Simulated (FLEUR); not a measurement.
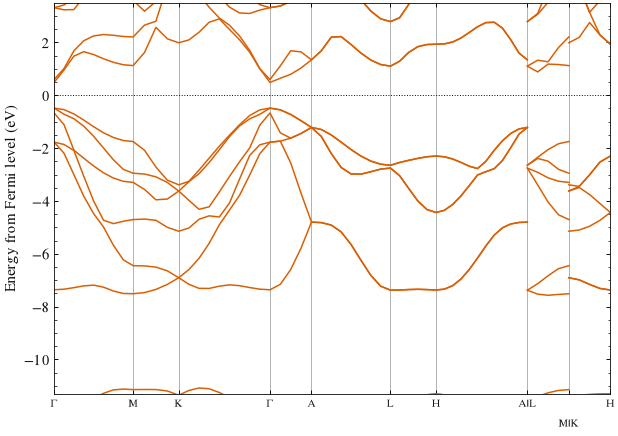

Band structure of wurtzite GaAs, space group P6_3mc (No. 186), 4 atoms in the cell (a = 3.994 Å, c = 6.586 Å (hexagonal axes)). Method: r2SCAN, all-electron, no spin polarisation, no spin-orbit coupling, 8×8×4 k mesh (FLEUR MaX-R8.1 (later development tree)). Energies are counted from the Fermi level.

The material is gapped. The gap along this path is 0.97 eV and direct: both edges lie at Γ. Two bands meet at the valence-band top at Γ: it is doubly degenerate (spin aside). The next level lies only 0.19 eV lower. The top valence band spans 3.0 eV and the lowest conduction band 2.4 eV. The direct gaps are 3.75 eV at L, 5.38 eV at K and 2.56 eV at A.

The meta-GGA is that of a development version, with a GGA for the radial functions and cores and without core tails. Spin-orbit coupling is left out, which matters for As. LDA, GGA and most meta-GGA functionals understate gaps. The usual form of GaAs is zincblende.

Cost: the r2SCAN band structure behind this (4 atoms in its input) needed 3.1 min (wall time) on 4 MPI ranks of Intel Xeon Platinum 8488C (Sapphire Rapids). The host was shared with other jobs.
